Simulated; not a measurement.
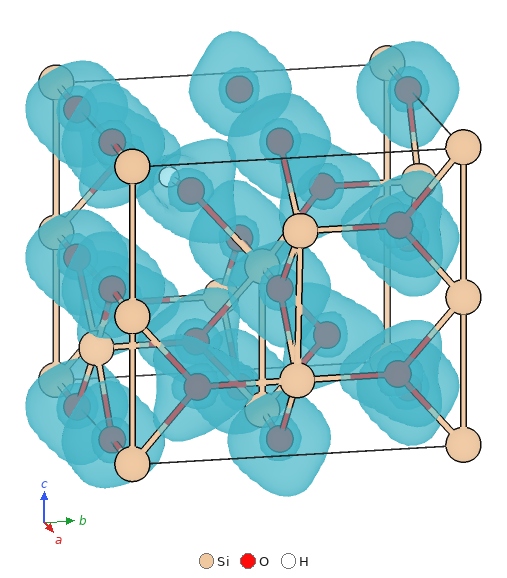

*Si8HO16 (cell charge +1, with a compensating background) (cell with a defect). Isosurface of the ELF at 0.7 (cyan), seen slightly off an axis. Core shells and regions of very low density are left out. Sticks mark near contacts.*

PAW files of the earlier set (soft_1).

The calculation used DFT PBE, scalar-relativistic, plane waves, PAW.

In a PAW calculation such maps are meaningful between the atoms, not at the nuclei.

### Where are the electrons localised?

At this value the surface marks out 15 regions on O in which the atom's valence shell and bonds are merged and one joined region spread over several atoms (H, O), in which their bonds and any lone pairs are merged, counted in one cell of 25 atoms. Any copies at cell faces, edges or corners count once.

Values along some short contacts:
O–H (1.02 Å): the ELF climbs to about 0.95 towards the hydrogen, as it does in any bond to H (an ordinary covalent bond to hydrogen). Si–O (1.71 Å): the ELF peaks at about 0.85 between the atoms.

The PBE relaxation behind this (25 atoms in its input) took 47 s of wall time on 2 threads of Arm Neoverse V2, with a peak memory of 0.52 GiB. Launch command: `dft run input.yaml --threads 2 --pin off --max-ram 5120MiB --backend cpu --events-out ev --progress --plain --runs-dir out`. The host was shared with other jobs. The program was a development build.
